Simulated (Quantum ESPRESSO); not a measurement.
## Energy of CdF2 along an even scaling of the cell

System: CdF2 (Fm-3m, 3 atoms in the cell).
Method: Kohn-Sham DFT of a periodic cell, LDA, GBRV 1.5 LDA, no spin polarisation (Quantum ESPRESSO 7.5).

The 7 runs differ only in the geometry, by an even scaling of the cell at fixed fractional positions. The structure derives from an entry of the Crystallography Open Database.

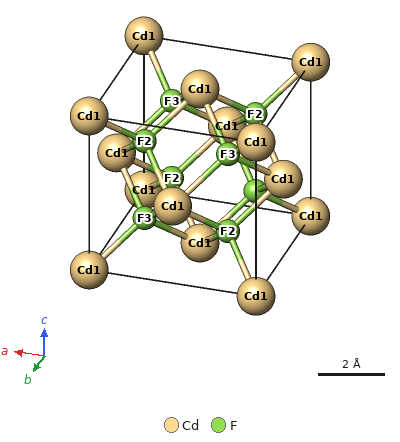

Figure 1. The structure of run 4 (ball-and-stick view of the cell 4 times as large as that of the calculation, set on its symmetry axes, seen at an oblique angle; atoms are numbered from 1 in the order of the input).

**Input of run 4**
```
&CONTROL
  calculation = 'scf'
  prefix = 'pwscf'
  outdir = './tmp'
  pseudo_dir = './pseudo'
  tstress = .true.
  disk_io = 'nowf'
/
&SYSTEM
  ibrav = 0
  nat = 3
  ntyp = 2
  ecutwfc = 45
  ecutrho = 360
  nbnd = 20
  occupations = 'smearing'
  smearing = 'fd'
  degauss = 0.00367493
/
&ELECTRONS
  conv_thr = 6d-10
  electron_maxstep = 120
  mixing_beta = 0.5
/
ATOMIC_SPECIES
Cd   112.4140 cd_lda_v1.uspp.F.UPF
F     18.9984 f_lda_v1.4.uspp.F.UPF
CELL_PARAMETERS angstrom
   0.0000000000    2.6940000000    2.6940000000
   2.6940000000    0.0000000000    2.6940000000
   2.6940000000    2.6940000000    0.0000000000
ATOMIC_POSITIONS crystal
Cd     0.0000000000    0.0000000000    0.0000000000
F      0.7500000000    0.7500000000    0.7500000000
F      0.2500000000    0.2500000000    0.2500000000
K_POINTS automatic
9 9 9 0 0 0
```

Command:
```bash
OMP_NUM_THREADS=1 mpirun -n 2 pw.x -nk 2 -in pw.in > pw.out
```

Run 2 differs from it as follows:
```diff
-   0.0000000000    2.6940000000    2.6940000000
-   2.6940000000    0.0000000000    2.6940000000
-   2.6940000000    2.6940000000    0.0000000000
+   0.0000000000    2.6575901313    2.6575901313
+   2.6575901313    0.0000000000    2.6575901313
+   2.6575901313    2.6575901313    0.0000000000
```

**Results, with one run withheld**

| run | volume per atom (Å³) | free energy per atom, from the lowest run given (meV) | pressure (GPa) | gap on the mesh (eV) |
| --- | --- | --- | --- | --- |
| 1 | 12.253 | 0.00 | 2.29 | 3.00 |
| 2 | 12.513 | ? | ? | ? |
| 3 | 12.774 | 1.16 | −2.90 | 2.85 |
| 4 | 13.035 | 7.58 | −5.06 | 2.78 |
| 5 | 13.295 | 17.33 | −6.97 | 2.72 |
| 6 | 13.556 | 29.99 | −8.66 | 2.65 |
| 7 | 13.817 | 45.26 | −10.15 | 2.59 |

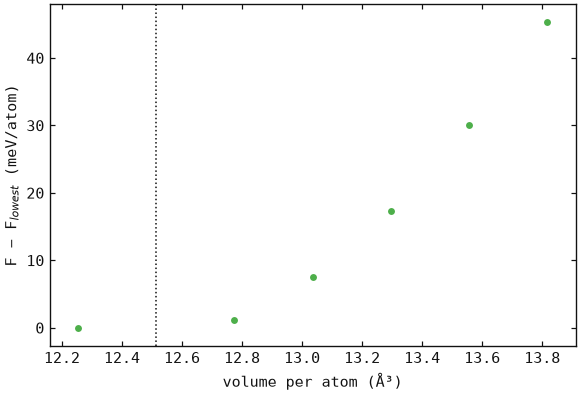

Figure 2. Free energy per atom of the runs given; the dotted line marks run 2.

Estimate the energy of run 2 from the others.

A cubic polynomial in V^(−2/3) (the Birch–Murnaghan form), fitted to the 6 runs given, misses them by at most 0.02 meV per atom. With x = V^(−2/3) − 0.17991 Å⁻², it reads F = 9.886 − 3783.5 x + 3.0704e+05 x² + 7.9142e+05 x³ (meV per atom). At run 2 it gives −1.54 meV per atom, and the run itself gives −1.53. The slope of the fit gives a pressure −dF/dV of −0.40 GPa there, and the run prints −0.47 GPa. The two needn't agree exactly: the fit is approximate, and the printed stress carries an error of its own. The fit has its minimum at 12.473 Å³ per atom, where V d²F/dV² gives 127 GPa: the bulk modulus at this level, since symmetry fixes the shape and the positions. The gap on the mesh goes, without turning, from 3.00 eV in run 1 to 2.59 eV in run 7; run 2 has 2.93 eV. These are gaps of this functional on this mesh, which can miss the band edges; they aren't the measured gap.

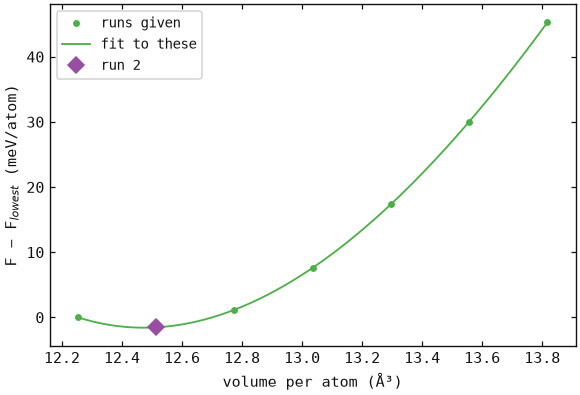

Figure 3. The fit and the withheld run.

**Some lines of the output (run 2)**
```
[...]
     unit-cell volume          =     253.3323 (a.u.)^3
     number of k points=    35  Fermi-Dirac smearing, width (Ry)=  0.0037
     total energy              =    -211.77091077 Ry
     total energy              =    -211.78915804 Ry
     total energy              =    -211.79231016 Ry
     total energy              =    -211.79242659 Ry
     total energy              =    -211.79244672 Ry
     total energy              =    -211.79244684 Ry
     total energy              =    -211.79244687 Ry
     the Fermi energy is     6.9313 ev
!    total energy              =    -211.79244687 Ry
     The total energy is F=E-TS. E is the sum of the following terms:
     Computing stress (Cartesian axis) and pressure
          total   stress  (Ry/bohr**3)                   (kbar)     P=       -4.72
```

Notes on the run: negative rho.

Timing: 7 timed runs behind this (LDA single point; inputs of 3 atoms) took 7.1 to 7.6 s of wall time each (median 7.2 s), on 2 MPI ranks of Arm Neoverse V2. The hosts were shared with other jobs.
